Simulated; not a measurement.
**Run report: Al17N16, geometry relaxation (part 3 of 3)**

The same run, continued: Al17N16 (defect cell, 33 atoms in the cell); DFT PBE, scalar-relativistic, plane waves, PAW, spin-polarised; cutoff 420 eV, 2×2×2 k-mesh, Gaussian smearing of 0.02 eV, collinear spins. The structure derives from a Materials Project entry. It belongs to a series of runs on one base structure; here: Al interstitial, charge +0, atoms relaxed.

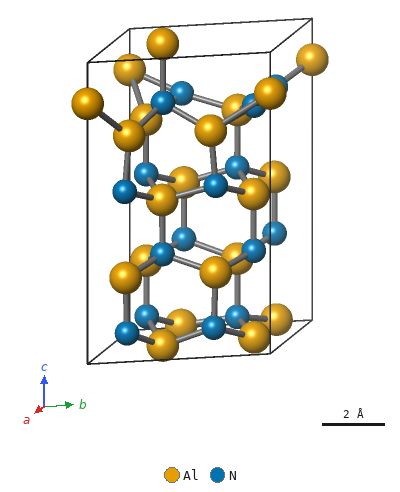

Fig. 1: The geometry at step 9 of the log (ball-and-stick view of the cell of the calculation, seen slightly off an axis).

## Output, continued
```
  k-point 7 ↓: bands = ["-7.3665", "-7.1062", "-6.9042", "-6.7865", "-6.2673", "-6.1244", "-5.9867", "-5.9455", "-5.7991", "-5.7899", "-5.5290", "-5.4645", "-5.4203", "-5.3952", "-5.0996", "-5.0484", "1.6363", "2.0598", "2.1242", "2.2041", "2.4466", "2.4589", "2.5029", "2.5489", "2.5930", "2.6962", "2.7962", "2.8168", "3.2543", "3.7889", "3.7939", "3.9473", "4.0054", "4.0506", "4.0618", "4.1283", "4.3349", "4.4662", "4.5959", "4.6820", "4.7455", "4.7686", "4.8094", "4.9109", "5.0481", "5.1554", "5.2794", "5.3723", "5.5387", "5.6212", "5.8063", "5.8929", "6.2289", "6.3734", "6.4263", "6.4662", "6.5184", "6.5530", "6.6732", "6.7900", "6.8118", "6.8283", "6.8707", "6.9009", "10.6005", "12.2027", "12.5314", "12.6741", "13.1717", "13.3660", "13.3949", "13.5148", "13.8347", "13.9678", "14.0509", "14.1520", "14.3851", "14.4957", "14.6050", "14.6704", "14.8153", "15.2212", "15.2289", "15.3497", "15.5656", "15.6098", "15.7294", "15.8915", "16.1675", "16.2454", "16.5212", "16.7038", "16.7561", "16.9205", "17.1089", "17.2380", "17.2674", "17.4090", "17.7606"]
--- Relaxed structure (17 steps of the walk, 15 accepted, 0 SCFs on fresh bases) ---
  F+E_penalty+E_count = -15315.42772478 eV   max|allowed force component| = 9.496e-3 eV/Å
  atoms:
    - { symbol: Al, position: [0.33719954143835634, 0.16847340641271438, 0.26185836917706] }
    - { symbol: Al, position: [0.3637250605585481, 0.17422418245742294, 0.733650269835154] }
    - { symbol: Al, position: [0.8298313216109913, 0.16956423044825064, 0.26155861536971037] }
    - { symbol: Al, position: [0.8139122813846577, 0.1855320042036985, 0.7288921583214848] }
    - { symbol: Al, position: [0.3322617048525777, 0.6670301763078367, 0.2521664548234013] }
    - { symbol: Al, position: [0.3309073177591511, 0.6682214561178972, 0.7442890839640561] }
    - { symbol: Al, position: [0.8308121662384583, 0.661963087340657, 0.2619913034862118] }
    - { symbol: Al, position: [0.8248986397594936, 0.6352102379518046, 0.7334586859729857] }
    - { symbol: Al, position: [0.16000374888081403, 0.3197212907030082, 0.025505049660778857] }
    - { symbol: Al, position: [0.16824403393303436, 0.3358940903474264, 0.4975447692348034] }
    - { symbol: Al, position: [0.6648846604203498, 0.33439908782854677, 0.013007186103294982] }
    - { symbol: Al, position: [0.6670659451703552, 0.3321058966410553, 0.4964190801186592] }
    - { symbol: Al, position: [0.15959023665563607, 0.8396780406883302, 0.02189319655535381] }
    - { symbol: Al, position: [0.16796879007590526, 0.8313122304348518, 0.4985294524634305] }
    - { symbol: Al, position: [0.6798928642504231, 0.8394279421776416, 0.02596834311181461] }
    - { symbol: Al, position: [0.6633737139142701, 0.8310189355416158, 0.497588158615505] }
    - { symbol: N, position: [0.3483778309015328, 0.17286148916282304, 0.07865144390546994] }
    - { symbol: N, position: [0.33499493954193676, 0.16739346882336345, 0.5506689014481966] }
    - { symbol: N, position: [0.8237641181640957, 0.17583263451033598, 0.07754358894864655] }
    - { symbol: N, position: [0.8336466644955585, 0.1656629334629695, 0.5466749130984692] }
    - { symbol: N, position: [0.3329681121395621, 0.6665431693647145, 0.05941027038582741] }
    - { symbol: N, position: [0.33333449620771133, 0.6658294523209334, 0.5549898337845339] }
    - { symbol: N, position: [0.8265263316941573, 0.6507541916740767, 0.07882404131440089] }
    - { symbol: N, position: [0.8318797316883708, 0.6642078682646761, 0.5505071251772042] }
    - { symbol: N, position: [0.1673613401144644, 0.3359592789123219, 0.3095698014595541] }
    - { symbol: N, position: [0.16092204423434578, 0.32428349641917154, 0.7926461942221239] }
    - { symbol: N, position: [0.6654114661838685, 0.33365521334411186, 0.31661404935851795] }
    - { symbol: N, position: [0.662988643921675, 0.3360876513682335, 0.8191552012604902] }
    - { symbol: N, position: [0.16709677096975745, 0.832237104413033, 0.31159507010704846] }
    - { symbol: N, position: [0.1613367123890463, 0.8376959272838947, 0.7995008277004031] }
    - { symbol: N, position: [0.663368777202264, 0.8319588909818276, 0.3095491841197387] }
    - { symbol: N, position: [0.6748213123909736, 0.8381722612689568, 0.792153621665438] }
    - { symbol: Al, position: [-0.004272936042341704, 0.0027328105217991226, 0.8626489183302333] }
--- Löwdin populations: 33 sites ---
  site symbol       q [e]    m [muB]
     0     Al      1.8816    -0.0000
     1     Al      1.9693     0.0000
     2     Al      1.8817     0.0000
     3     Al      2.0085     0.0000
     4     Al      1.8981    -0.0000
     5     Al      1.9530     0.0000
     6     Al      1.8816    -0.0000
     7     Al      1.9698     0.0000
     8     Al      1.9631     0.0000
     9     Al      1.8938    -0.0000
    10     Al      1.8673    -0.0000
    11     Al      1.9115    -0.0000
    12     Al      1.9531    -0.0000
    13     Al      1.8863    -0.0000
    14     Al      1.9638     0.0000
    15     Al      1.8937    -0.0000
    16      N      6.0510    -0.0000
    17      N      6.0389    -0.0000
    18      N      6.0475     0.0000
    19      N      6.0435     0.0000
    20      N      6.0133    -0.0000
    21      N      6.0374    -0.0000
    22      N      6.0512    -0.0000
    23      N      6.0390    -0.0000
    24      N      6.0425    -0.0000
    25      N      5.9737    -0.0000
    26      N      6.0738    -0.0000
    27      N      6.0160    -0.0000
    28      N      6.0413     0.0000
    29      N      5.9683     0.0000
    30      N      6.0423    -0.0000
    31      N      5.9740    -0.0000
    32     Al      2.5152     0.0000
  spilling = 0.009580 (of n_electrons = 131.000000)
```

## Trajectory as extended XYZ (Å, eV, eV/Å), 3 of the 17 frames kept, from step=1 to step=17
```
33
Lattice="3.1302 -5.4217 0.0000 -6.2604 0.0000 0.0000 0.0000 0.0000 -10.0361" Properties=species:S:1:pos:R:3:forces:R:3 step=1 energy=-15310.96723
Al    0.0000   -1.8072   -2.5129    0.0052  -0.2926  -0.0380
Al    0.0000   -1.8072   -7.5309   -0.0126  -1.7721   1.8906
Al    1.5651   -4.5181   -2.5129   -0.2452   0.1454  -0.2184
Al    1.5651   -4.5181   -7.5309   -2.3683   1.2171   2.7531
Al   -3.1302   -1.8072   -2.5129   -0.0066   0.0074  -0.1986
Al   -3.1302   -1.8072   -7.5309    0.0685  -0.0539   0.9244
Al   -1.5651   -4.5181   -2.5129    0.2522   0.1432  -0.1521
Al   -1.5651   -4.5181   -7.5309    2.0749   1.0688   2.4247
Al   -1.5651   -0.9036   -0.0038   -3.4075  -2.5780  -3.2231
Al   -1.5651   -0.9036   -5.0219    0.0397  -0.0579   0.1129
Al    0.0000   -3.6145   -0.0038   -0.0455   0.1287  -0.6512
Al    0.0000   -3.6145   -5.0219   -0.0233   0.0598   0.2161
Al   -4.6953   -0.9036   -0.0038    2.6152  -1.8594  -2.5807
Al   -4.6953   -0.9036   -5.0219   -0.0409  -0.0277   0.1221
Al   -3.1302   -3.6145   -0.0038    0.2463   7.0531  -5.1125
Al   -3.1302   -3.6145   -5.0219    0.0257   0.0193   0.1454
N     0.0000   -1.8072   -0.5983   -0.0146  -1.6539  -0.9538
N     0.0000   -1.8072   -5.6164    0.0119   0.0588  -0.2247
N     1.5651   -4.5181   -0.5983   -1.2871   0.8107  -0.9290
N     1.5651   -4.5181   -5.6164    0.0430  -0.0288  -0.3219
N    -3.1302   -1.8072   -0.5983    0.0112  -0.0261   0.1382
N    -3.1302   -1.8072   -5.6164   -0.0121  -0.0007  -0.0544
N    -1.5651   -4.5181   -0.5983    1.3542   0.8631  -0.9403
N    -1.5651   -4.5181   -5.6164   -0.0456  -0.0450  -0.2867
N    -1.5651   -0.9036   -3.1073    0.0267   0.0434   0.0962
N    -1.5651   -0.9036   -8.1254   -0.1483  -0.0269   0.1884
N     0.0000   -3.6145   -3.1073    0.0102  -0.0258  -0.4551
N     0.0000   -3.6145   -8.1254    0.0538  -0.1070  -0.2735
N    -4.6953   -0.9036   -3.1073   -0.0261   0.0361   0.1047
N    -4.6953   -0.9036   -8.1254    0.2063  -0.1065   0.2589
N    -3.1302   -3.6145   -3.1073   -0.0059  -0.0518   0.0949
N    -3.1302   -3.6145   -8.1254   -0.0344   0.3227   0.1493
Al   -0.0382    0.1133   -9.0829    0.6789  -3.2631   6.9938
33
Lattice="3.1302 -5.4217 0.0000 -6.2604 0.0000 0.0000 0.0000 0.0000 -10.0361" Properties=species:S:1:pos:R:3:forces:R:3 step=9 energy=-15315.42044
Al   -0.0044   -1.8260   -2.6365    0.0087  -0.0095   0.0126
Al    0.0486   -1.9699   -7.3585   -0.0610  -0.1010   0.0757
Al    1.5364   -4.4971   -2.6178   -0.0089   0.0133   0.0167
Al    1.3905   -4.4275   -7.3250    0.0324   0.0555   0.0311
Al   -3.1362   -1.7988   -2.5306   -0.0095   0.0060  -0.0170
Al   -3.1501   -1.7946   -7.4753    0.1240  -0.0622   0.0631
Al   -1.5483   -4.4991   -2.6345    0.0094   0.0034   0.0049
Al   -1.3888   -4.4831   -7.3576    0.0243   0.1493   0.1060
Al   -1.5016   -0.8612   -0.2471   -0.0240  -0.0301  -0.0127
Al   -1.5771   -0.9151   -4.9960    0.0281  -0.0086  -0.0027
Al   -0.0192   -3.5988   -0.1274    0.0220  -0.0120   0.0377
Al    0.0148   -3.6245   -4.9754   -0.0366   0.0236  -0.0651
Al   -4.7665   -0.8583   -0.2476    0.0104  -0.0148   0.0118
Al   -4.6755   -0.9158   -5.0108   -0.0221   0.0202   0.0568
Al   -3.1312   -3.6756   -0.2452    0.0050   0.0137  -0.0433
Al   -3.1264   -3.5980   -4.9964    0.0261  -0.0165  -0.0060
N    -0.0012   -1.8875   -0.7984   -0.0012   0.0024   0.0277
N     0.0007   -1.8274   -5.5216    0.0137   0.0862   0.0075
N     1.4754   -4.4597   -0.7688    0.0173  -0.0042   0.0013
N     1.5745   -4.5227   -5.4941   -0.0010  -0.0213  -0.0045
N    -3.1347   -1.7968   -0.5933   -0.0009   0.0052  -0.0235
N    -3.1215   -1.8130   -5.5731   -0.0289   0.0389  -0.0212
N    -1.4941   -4.4696   -0.7958    0.0080   0.0133   0.0177
N    -1.5504   -4.5100   -5.5214   -0.0250  -0.0510   0.0056
N    -1.5833   -0.9018   -3.1096    0.0149  -0.0162   0.0051
N    -1.5173   -0.8807   -7.9576   -0.0348   0.0653  -0.0700
N    -0.0047   -3.6086   -3.1725    0.0055  -0.0063  -0.0348
N    -0.0261   -3.5936   -8.2081    0.0321  -0.0580  -0.1463
N    -4.6890   -0.9027   -3.1293   -0.0011  -0.0161   0.0218
N    -4.7408   -0.8794   -8.0000    0.0495   0.0059  -0.0545
N    -3.1367   -3.5924   -3.1097    0.0062  -0.0168   0.0089
N    -3.1277   -3.6615   -7.9546   -0.0521  -0.0187  -0.0564
Al   -0.0095    0.0174   -8.6611   -0.1305  -0.0385   0.0460
33
Lattice="3.1302 -5.4217 0.0000 -6.2604 0.0000 0.0000 0.0000 0.0000 -10.0361" Properties=species:S:1:pos:R:3:forces:R:3 step=17 energy=-15315.42772
Al    0.0008   -1.8282   -2.6280   -0.0034  -0.0052  -0.0007
Al    0.0478   -1.9720   -7.3630    0.0002   0.0025   0.0045
Al    1.5360   -4.4991   -2.6250   -0.0028   0.0013  -0.0029
Al    1.3862   -4.4128   -7.3152    0.0090   0.0037   0.0045
Al   -3.1358   -1.8014   -2.5308    0.0056  -0.0013  -0.0019
Al   -3.1475   -1.7941   -7.4698    0.0019  -0.0033  -0.0016
Al   -1.5435   -4.5044   -2.6294    0.0033   0.0054  -0.0023
Al   -1.3946   -4.4723   -7.3611   -0.0091  -0.0005   0.0023
Al   -1.5007   -0.8675   -0.2560   -0.0029  -0.0039  -0.0066
Al   -1.5762   -0.9122   -4.9934   -0.0008   0.0017  -0.0027
Al   -0.0123   -3.6048   -0.1305   -0.0025   0.0010  -0.0010
Al    0.0089   -3.6166   -4.9821    0.0042   0.0013  -0.0017
Al   -4.7572   -0.8652   -0.2197    0.0049  -0.0028  -0.0019
Al   -4.6786   -0.9107   -5.0033    0.0020  -0.0038  -0.0053
Al   -3.1270   -3.6862   -0.2606    0.0018   0.0050  -0.0057
Al   -3.1260   -3.5966   -4.9938   -0.0043   0.0026  -0.0054
N     0.0083   -1.8888   -0.7894   -0.0016  -0.0095   0.0009
N     0.0007   -1.8162   -5.5266    0.0034   0.0024  -0.0018
N     1.4778   -4.4662   -0.7782   -0.0086   0.0050  -0.0052
N     1.5724   -4.5198   -5.4865   -0.0015  -0.0010   0.0015
N    -3.1306   -1.8052   -0.5962    0.0023  -0.0003   0.0023
N    -3.1250   -1.8072   -5.5699   -0.0036   0.0012   0.0007
N    -1.4868   -4.4812   -0.7911    0.0072   0.0063  -0.0001
N    -1.5543   -4.5102   -5.5249    0.0014  -0.0036  -0.0013
N    -1.5794   -0.9074   -3.1069    0.0005  -0.0007   0.0029
N    -1.5264   -0.8725   -7.9551   -0.0039  -0.0025   0.0047
N    -0.0059   -3.6076   -3.1776   -0.0015   0.0001   0.0021
N    -0.0288   -3.5945   -8.2211    0.0014  -0.0019  -0.0015
N    -4.6871   -0.9059   -3.1272   -0.0007  -0.0009   0.0038
N    -4.7393   -0.8747   -8.0239   -0.0017  -0.0001   0.0090
N    -3.1319   -3.5966   -3.1067   -0.0004  -0.0004   0.0042
N    -3.1350   -3.6587   -7.9501   -0.0015   0.0018   0.0095
Al   -0.0305    0.0232   -8.6576    0.0014   0.0005  -0.0034
```

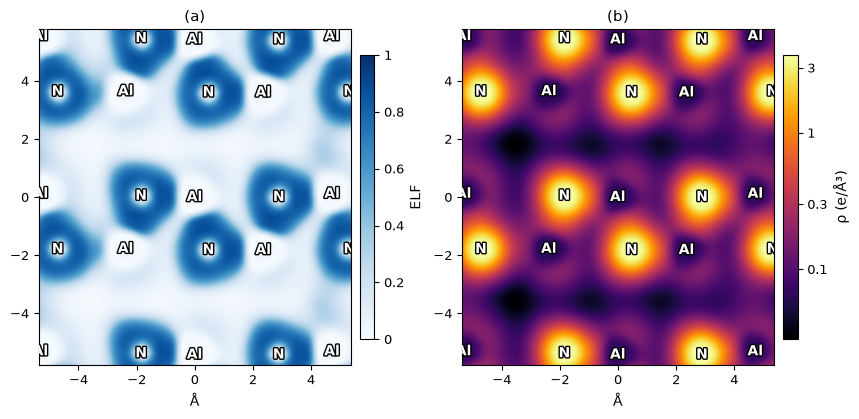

Fig. 2: (a) ELF; (b) valence electron density on the (110) plane of the calculation cell. Al–N (1.84 Å): ρ at the midpoint is about 0.74 e/Å³; the ELF is about 0.85 at the midpoint. Al–N (1.89 Å): ρ at the midpoint is about 0.68 e/Å³; the ELF is about 0.85 at the midpoint. Al–N (2.01 Å): the density is about 0.56 e/Å³ at the midpoint; the ELF is about 0.80 at the midpoint. Away from the nuclei the density in this plane falls to 0.03 e/Å³ at its lowest. In a PAW calculation such maps are meaningful between the atoms, not at the nuclei.

## Key numbers

```csv
quantity,value
outcome,converged
electrons treated,131
free energy,−15315.4277 eV
Fermi energy,11.449 eV
gap on the k-point mesh,0.26 eV
net moment of the cell,0.00 μB
integrated absolute moment,0.00 μB
final volume,340.64 Å³
largest force (length of the vector) at the end,0.011 eV/Å
hardware,"4 threads of Arm Neoverse V1, 24 GiB of memory available, shared host"
wall time,4.5 min (CPU time 17 min)
peak memory,1.3 GiB
```

## Notes

The electronic state found may not be the lowest one. Notes on the run: a screening estimate came out negative during mixing; starting moments were lost or changed. The mesh needn't hold the band edges, so the true gap of this method can differ. The k-point mesh may be coarse for a cell of this size, so the results may not be converged.
